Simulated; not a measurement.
Structure data:

```
Ni Ge
1.0
     3.49738    0.00000    0.00000
     0.00000    5.06045    0.00000
    -0.14919    0.00000    6.04618
Ni Ge
4 4
Direct
  0.00612 0.99523 0.93191
  0.45154 0.00907 0.57060
  0.54846 0.50907 0.42940
  0.99388 0.49523 0.06809
  0.05035 0.81662 0.33036
  0.52619 0.17908 0.18770
  0.47381 0.67908 0.81230
  0.94965 0.31662 0.66964
```

Summarise the structure in words.

Answer. Composition: NiGe. It belongs to space group P2_1 (No. 4) and has a primitive monoclinic lattice. Content of the cell: 4 Ni, 4 Ge (Z = 4). Ge is linked to six Ni and two Ge (2.22 to 2.76 Å to Ni, 2.64 to 2.72 Å to Ge). Not all metal-metal contacts are counted. The bonds build a three-dimensional framework.

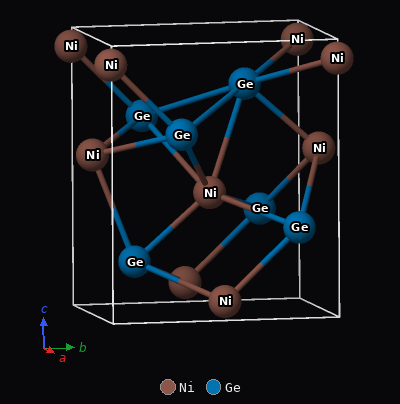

View slightly off an axis, drawn as a ball-and-stick model. Atoms at the boundary of the conventional unit cell (the box) are drawn once for each face, edge or corner they touch. Some atoms of the next cells are drawn as well.

It goes back to a structure as deposited in the Crystallography Open Database. The cell was then strained or its atoms displaced on purpose. It went into a calculation with the program.

At this level of theory the cell isn't at rest (compressed, at 8 GPa and force components up to 1.5 eV/Å), so its distances can differ from those at equilibrium, the more so the softer the solid.

The PBE single point behind this (8 atoms in its input) took 2.1 min of wall time on one thread of Arm Neoverse V1, with a peak memory of 0.89 GiB. Launch command: `dft run input.yaml --threads 1 --pin off --max-ram 2560MiB --backend cpu --events-out ev --progress --plain --runs-dir out`. The host was shared with other jobs. The program was a development build.
